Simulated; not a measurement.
## Run report: C₂₄Cl, single-point calculation (part 2 of 2)

C₂₄Cl (slab, 25 atoms in the cell); DFT PBE+D3(BJ), scalar-relativistic, plane waves, PAW, PAW set soft_1, spin-polarised; cutoff 420 eV, 6×4×1 k-mesh, Gaussian smearing of 0.05 eV, collinear spins. The structure derives from an entry of the Crystallography Open Database.

## Output, continued
```
Internal energy: -7081.082982 eV  (E = F + TS)
E sigma→0 (E₀):  -7081.087012 eV
Entropy (-TS):   -0.008060 eV (-0.322 meV/atom)
Fermi energy:    -1.997392 eV
Dipole field:    D = -0.085478 V/Å  (p = -0.355386 e·Å, saw-weighted, corrected)
Work function:   Φ+ = 6.7942 eV   Φ− = 4.8943 eV
Levels:          The Fermi level and band energies are counted from a zero that moves with the ramp; work functions are not
--- Per-component energies (eV) ---
  E_band       = -1072.121171
  E_kinetic    = 2234.012435
  E_local      = -51960.750588  (includes V_loc(G=0)·N_el)
  E_nonlocal   = 599.510950
  E_hartree    = 24866.171300
  E_xc         = -1217.710541
  E_vxc        = -1481.339553  (∫ρ·V_xc dr)
  E_paw        = -3058.442527  (= ΣΔE_a)
  E_vpaw       = -188.027613  (= ΣTr[D̂ρ^β])
  E_aug_tail   = 0.000501  (compensation charges beyond the density's cutoff)
  E_efield     = 0.015189  (sawtooth field / dipole correction)
  E_vefield    = -7.873792  (∫n·V_field dr)
  E_ewald      = 21459.075723
  E_disp       = -2.965425  (pairwise vdW)
  E_smearing   = -0.008060  (= −TS)
  E_closure    = 0.000000  (closes the sum)
  Σ components = -7081.091043   (vs F -7081.091043, Δ=0.00e0)
--- Forces (eV/Å), atoms counted from 1 ---
  atom   1  C      0.03284928     0.54963013     2.58464111
  atom   2  C      0.04164655     0.55758961     2.50222139
  atom   3  C     -0.02956235     0.55406844     2.58377589
  atom   4  C     -0.03801474     0.56141706     2.53297333
  atom   5  C     -0.00266306    -0.74971196    -3.47437946
  atom   6  C      0.00943605    -0.78625250    -3.40479047
  atom   7  C     -0.00110117    -0.77761041    -3.61073963
  atom   8  C     -0.00943327    -0.78235358    -3.45839055
  atom   9  C      0.00242230     0.20378035     0.91574325
  atom  10  C     -0.00863093     0.17786260     0.90547971
  atom  11  C      0.00325632     0.24282357     1.09228975
  atom  12  C      0.00546598     0.28011976     1.10233870
  atom  13  C     -0.01523712     0.11068518     0.55766440
  atom  14  C     -0.13625924     0.30058406     0.60326200
  atom  15  C      0.01013445     0.10633331     0.56253811
  atom  16  C      0.16910150     0.27116237     0.57529721
  atom  17  C      0.09236079    -0.06976783    -0.34644599
  atom  18  C      0.11825300    -0.13320295    -0.32271132
  atom  19  C     -0.08822092    -0.07435864    -0.33244230
  atom  20  C     -0.15894620    -0.13372690    -0.13314055
  atom  21  C     -0.00631168    -0.01013526    -0.15203760
  atom  22  C      0.30575045    -0.83963548     1.69778814
  atom  23  C     -0.00152341    -0.03485352    -0.28838425
  atom  24  C     -0.04721963    -0.23224477    -0.06840981
  atom  25  Cl    -0.24755471     0.70774814    -2.62405530
  max |Σ_I F_I| component: 8.58e-5 eV/Å
--- Band table (eV; the first three rows and the last of 28) ---
  k-point 0 ↑: bands = ["-21.2421", "-20.9466", "-19.6268", "-19.3321", "-17.3361", "-17.0486", "-17.0223", "-16.9217", "-16.8532", "-16.8311", "-15.4731", "-15.4212", "-15.2447", "-15.1546", "-15.0086", "-13.5366", "-13.4474", "-13.2928", "-13.1804", "-12.9431", "-12.5521", "-9.9317", "-9.8450", "-9.6194", "-9.3947", "-9.3380", "-8.9433", "-8.5245", "-8.3769", "-8.3230", "-8.2160", "-8.0439", "-7.3698", "-7.2277", "-6.6458", "-6.0178", "-5.9864", "-5.7576", "-4.9899", "-4.9625", "-4.7451", "-4.7153", "-4.5953", "-4.3790", "-4.3326", "-4.2983", "-3.4594", "-3.2614", "-3.1325", "-2.6062", "-1.9591", "-1.8422", "-1.8171", "-1.5491", "-1.4361", "-1.2153", "-1.1231", "-0.7258", "-0.0600", "-0.0568", "0.3633", "0.3687", "0.9878", "1.8817", "2.7361", "3.0699", "3.9367", "4.0769", "4.2412", "4.6056", "5.2828", "5.3629", "5.6650", "5.7286", "5.7928", "5.8558", "6.1933"]
  k-point 1 ↑: bands = ["-21.2083", "-20.9851", "-19.6048", "-19.3565", "-17.3255", "-17.0612", "-17.0383", "-16.9556", "-16.8154", "-16.8150", "-15.4797", "-15.4219", "-15.2517", "-15.1450", "-14.9988", "-13.5426", "-13.4525", "-13.2867", "-13.1754", "-12.9399", "-12.5538", "-9.8452", "-9.7121", "-9.6199", "-9.3951", "-9.3385", "-8.9399", "-8.5230", "-8.4387", "-8.3713", "-8.3287", "-7.9667", "-7.3687", "-7.2289", "-6.8907", "-6.0175", "-5.8498", "-5.7579", "-5.0891", "-4.9993", "-4.9062", "-4.8705", "-4.6108", "-4.3529", "-4.2431", "-4.1913", "-3.4609", "-3.2588", "-3.1294", "-2.5789", "-1.9592", "-1.8443", "-1.8154", "-1.5585", "-1.3883", "-1.1393", "-1.0963", "-0.7344", "-0.0802", "-0.0502", "0.4423", "0.4821", "1.1157", "1.8386", "2.9087", "3.6316", "3.9813", "4.2013", "4.3879", "4.7599", "5.0175", "5.3164", "5.4042", "5.6156", "5.7409", "5.9240", "6.0523"]
  k-point 2 ↑: bands = ["-21.1549", "-21.0432", "-19.5774", "-19.3864", "-17.3141", "-17.0714", "-17.0552", "-16.9767", "-16.8008", "-16.7907", "-15.4860", "-15.4223", "-15.2581", "-15.1359", "-14.9897", "-13.5484", "-13.4574", "-13.2810", "-13.1705", "-12.9367", "-12.5555", "-9.8454", "-9.6204", "-9.3954", "-9.3391", "-9.1682", "-9.0983", "-8.9249", "-8.5158", "-8.3637", "-8.3366", "-7.5576", "-7.3690", "-7.3676", "-7.2301", "-6.0172", "-5.7583", "-5.5896", "-5.3409", "-5.0394", "-5.0183", "-4.9470", "-4.6216", "-4.3519", "-4.1817", "-4.1393", "-3.4625", "-3.2562", "-3.1263", "-2.5416", "-1.9614", "-1.8468", "-1.8138", "-1.5391", "-1.3469", "-1.1008", "-1.0722", "-0.7452", "-0.0568", "-0.0138", "0.5010", "0.5638", "1.2958", "1.7376", "3.2508", "3.6327", "4.3727", "4.6231", "4.8091", "4.8504", "5.1847", "5.2355", "5.3083", "5.3469", "5.4902", "5.5668", "5.9877"]
  k-point 13 ↓: bands = ["-20.1843", "-20.1777", "-19.9432", "-19.9099", "-18.7094", "-18.6974", "-18.4275", "-18.2696", "-16.4959", "-16.4772", "-16.1459", "-16.0300", "-15.4161", "-12.7470", "-12.7187", "-12.4371", "-12.3147", "-11.4812", "-11.4295", "-11.1911", "-11.1701", "-10.9004", "-10.8666", "-10.6089", "-10.5324", "-9.2812", "-9.2563", "-8.9554", "-8.9456", "-8.6893", "-8.6530", "-8.4451", "-8.4439", "-8.3676", "-8.2147", "-7.2392", "-7.2286", "-6.8279", "-6.7993", "-5.8187", "-5.7484", "-4.8291", "-4.6990", "-4.5594", "-4.3845", "-4.3666", "-3.9308", "-3.8535", "-3.7746", "-3.6012", "-3.1650", "-3.0861", "-1.7142", "-1.6596", "-1.6413", "-1.1957", "0.1222", "0.1672", "0.5495", "0.6813", "2.7170", "2.7773", "3.1359", "3.3389", "4.2481", "4.2515", "4.8803", "4.8981", "4.9406", "4.9546", "5.1990", "5.2584", "5.5736", "5.6262", "5.6986", "5.7137", "5.8649"]
--- Löwdin populations: 25 sites ---
  site symbol       q [e]    m [muB]
     0      C      3.9181     1.2194
     1      C      3.9265    -1.1697
     2      C      3.9180     1.2192
     3      C      3.9223    -1.1796
     4      C      3.9891    -0.1244
     5      C      3.9886     0.0974
     6      C      3.9890    -0.1292
     7      C      3.9882     0.1005
     8      C      3.9711     0.1539
     9      C      3.9674    -0.0998
    10      C      3.9707     0.1240
    11      C      3.9695    -0.0851
    12      C      3.9508    -0.0874
    13      C      3.9542    -0.0574
    14      C      3.9501    -0.0873
    15      C      3.9532    -0.0595
    16      C      3.9918     0.0617
    17      C      3.9769     0.0712
    18      C      3.9915     0.0615
    19      C      3.9799     0.0711
    20      C      3.8722    -1.0922
    21      C      3.8650    -0.2622
    22      C      3.8749     0.7018
    23      C      3.8740    -1.0911
    24     Cl      7.2071    -0.0062
  spilling = 0.010097 (of n_electrons = 103.000000)
```

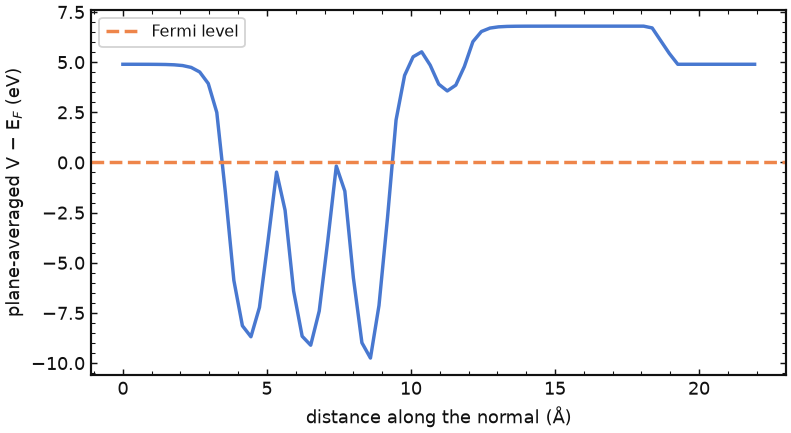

Figure 1. Plane average of the electrostatic potential energy of an electron across the cell, from the Fermi level. The vacuum level lies 6.79 eV above the Fermi level on the upper side and 4.89 eV on the lower.

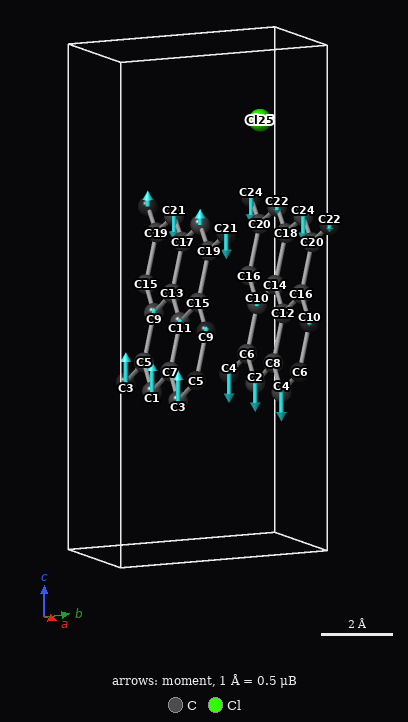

Figure 2. Magnetic moments of the sites as teal arrows (ball-and-stick view of the cell of the calculation, with the vacuum cut short, seen slightly off an axis; neighbours outside the cell are drawn fainter; atoms are numbered from 1 in the order of the input); small moments hardly show. The run is collinear, so the axis drawn is arbitrary. Site moments: C1, C3 (0.43 μB); C4 (−0.42 μB); C2 (−0.41 μB); C24 (−0.37 μB); C21 (−0.36 μB); C23 (0.23 μB); C22 (−0.10 μB), among others. They are counted near the atoms and needn't add up to the moment of the cell.

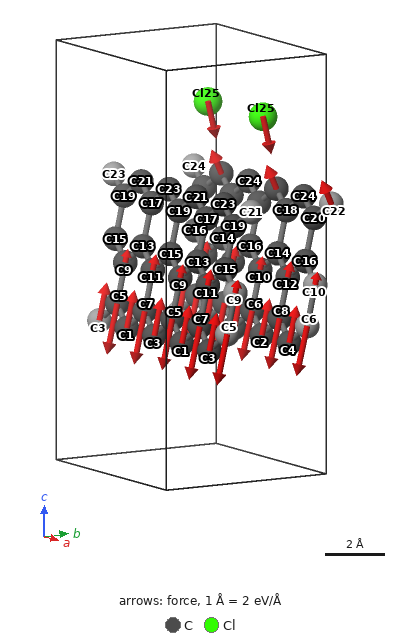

Figure 3. Forces on the atoms as red arrows (ball-and-stick view of the 2 × 1 repeat of the cell, with the vacuum cut short, seen slightly off an axis; neighbours outside the cell are drawn fainter; atoms are numbered from 1 in the order of the input); the smallest are left out. The largest act on C7 (3.69 eV/Å); C5 (3.55 eV/Å); C8 (3.55 eV/Å); C6 (3.49 eV/Å), among others. The geometry is not a stationary point of this energy.

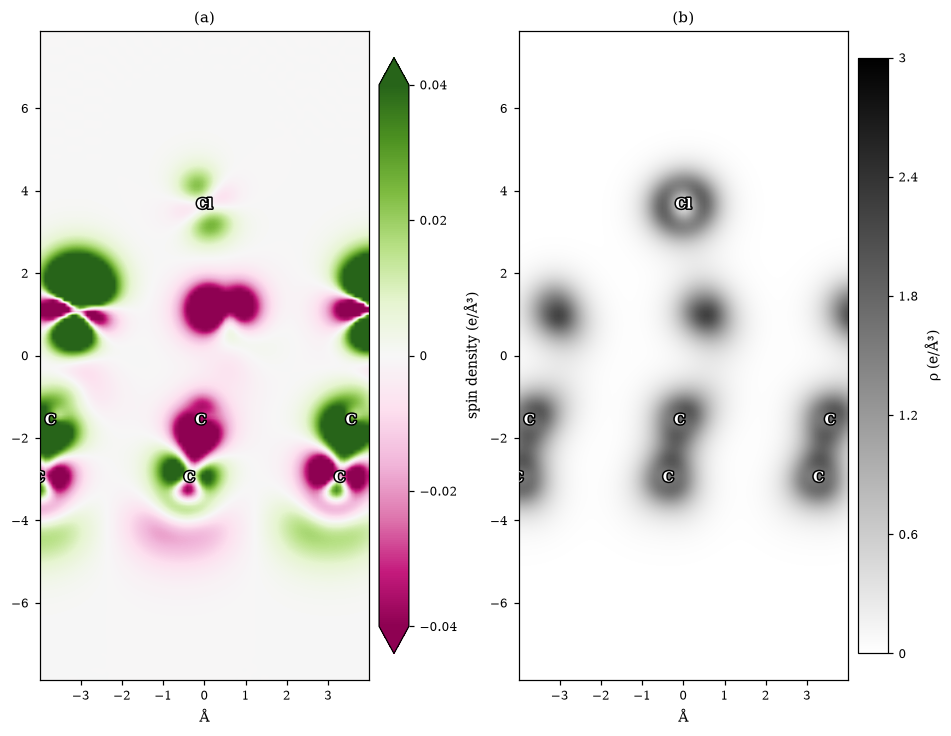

Figure 4. (a) spin density (up minus down); (b) valence electron density on the (11̄0) plane of the calculation cell, a cut from vacuum to vacuum. Atoms in the plane: C and Cl. C–C (1.42 Å): the density is about 2 e/Å³ at the midpoint, a local maximum along the line. The density dies away to nearly zero in the vacuum. The largest spin moments sit on C: +0.4 μB (×2) and −0.4 μB (×4) in one cell of 25 atoms: ferrimagnetic. The cell of the calculation (25 atoms) carries 1.7 μB net. The fields are those of the smooth PAW valence density.

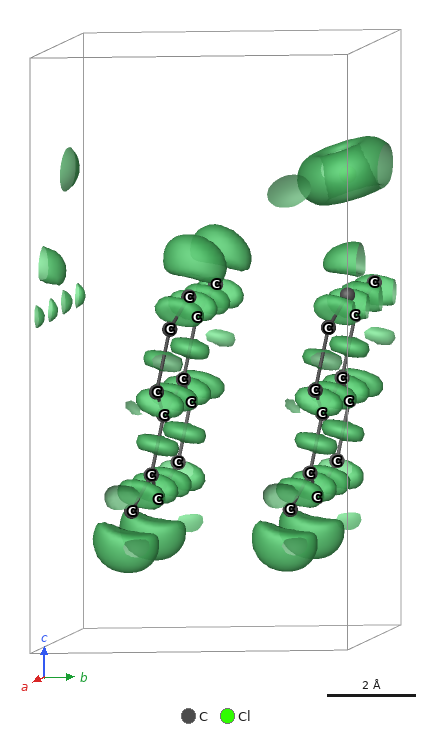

Figure 5. Isosurface of the electron localisation function at 0.85 (green), seen slightly off an axis. Only the valence region is drawn (cores and ρ < 0.01 e/Å³ removed). Sticks mark near contacts. Values along some short contacts: C–C (1.38 Å): the ELF peaks at about 0.90 between the atoms, as expected for localised, shared-pair bonding.

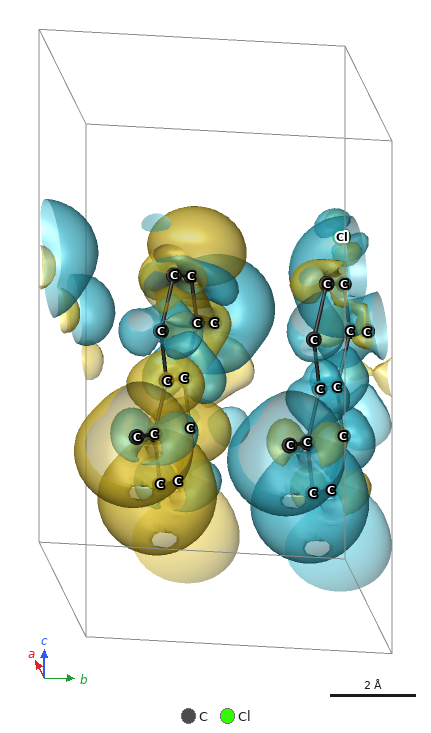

Figure 6. Isosurfaces of the spin density at +0.015 (yellow) and −0.015 e/Å³ (cyan), seen at an oblique angle. Sticks mark near contacts. The largest spin moments sit on C: +0.4 μB (×2) and −0.4 μB (×4) in one cell of 25 atoms: ferrimagnetic. The cell of the calculation (25 atoms) carries 1.7 μB net.

This output came from the following input.

## Input
```yaml
crystal:
  lattice:
    - [4.9299148964, 0.0, 0.0]
    - [-2.4649574482, 6.8655575602, 0.0]
    - [0.0, 0.0, 22.2276622644]
  atoms:
    - { symbol: C, position: [0.4018120009, 0.3036240018, 0.1799559464] }
    - { symbol: C, position: [0.4018120009, 0.8036240018, 0.1799559464] }
    - { symbol: C, position: [0.9018120009, 0.3036240018, 0.1799559464] }
    - { symbol: C, position: [0.9018120009, 0.8036240018, 0.1799559464] }
    - { symbol: C, position: [0.1626401228, 0.3252802456, 0.2112622584] }
    - { symbol: C, position: [0.1626401228, 0.8252802456, 0.2112622584] }
    - { symbol: C, position: [0.6626401228, 0.3252802456, 0.2112622584] }
    - { symbol: C, position: [0.6626401228, 0.8252802456, 0.2112622584] }
    - { symbol: C, position: [0.1840380628, 0.3680761257, 0.2739086929] }
    - { symbol: C, position: [0.1840380628, 0.8680761256, 0.2739086929] }
    - { symbol: C, position: [0.6840380628, 0.3680761257, 0.2739086929] }
    - { symbol: C, position: [0.6840380628, 0.8680761256, 0.2739086929] }
    - { symbol: C, position: [0.4447372324, 0.3894666362, 0.3044210713] }
    - { symbol: C, position: [0.4447372324, 0.8894666362, 0.3044210713] }
    - { symbol: C, position: [0.9447372324, 0.3894666362, 0.3044210713] }
    - { symbol: C, position: [0.9447372324, 0.8894666362, 0.3044210713] }
    - { symbol: C, position: [0.4674579614, 0.4348943234, 0.3699089568] }
    - { symbol: C, position: [0.4674579614, 0.9348943234, 0.3699089568] }
    - { symbol: C, position: [0.9674579614, 0.4348943234, 0.3699089568] }
    - { symbol: C, position: [0.9674579614, 0.9348943234, 0.3699089568] }
    - { symbol: C, position: [0.2271533028, 0.4542694799, 0.3971475794] }
    - { symbol: C, position: [0.2271533028, 0.9542694799, 0.3971475794] }
    - { symbol: C, position: [0.7271533028, 0.4542694799, 0.3971475794] }
    - { symbol: C, position: [0.7271533028, 0.9542694799, 0.3971475794] }
    - { symbol: Cl, position: [0.2271533028, 0.8709361466, 0.5096200459], spin: 1.0 }
basis:
  ecutwfc: 420
kpoints:
  mp_grid: { grid: [6, 4, 1] }
hamiltonian:
  xc: pbe
  pseudopotentials: { kind: paw, paw: { folder: soft_1 } }
  dispersion: d3bj
scf:
  occupations: { method: gaussian, width: 0.05 }
output:
  forces: true
  eigenvalues: true
  populations: true
  write_density: true
  write_potential: true
  elf: true
  volumetric_format: npy
magnetization:
  spin_polarized: true
efield:
  axis: 3
  dipole_correction: true
  ramp_width: 0.04
```

Launch command:
```bash
dft run input.yaml --threads 4 --pin off --max-ram 12288MiB --backend cpu --events-out ev --progress --plain --runs-dir out
```

## Results in brief

- outcome: converged
- electrons treated: 103
- free energy: −7081.0910 eV
- work function, top face: 6.79 eV
- work function, bottom face: 4.89 eV
- Fermi energy: −1.997 eV
- gap on the k-point mesh: none (metallic)
- net moment of the cell: −1.67 μB
- integrated absolute moment: 8.79 μB
- work function (upper face): 6.79 eV
- largest force (length of the vector): 3.694 eV/Å
- hardware: 4 threads of Arm Neoverse V1, 24 GiB of memory available, shared host
- wall time: 98 s (CPU time 6.3 min)
- peak memory: 2.2 GiB

## Remarks

The program warns: the exchange-correlation potential is rough where the density is thin.
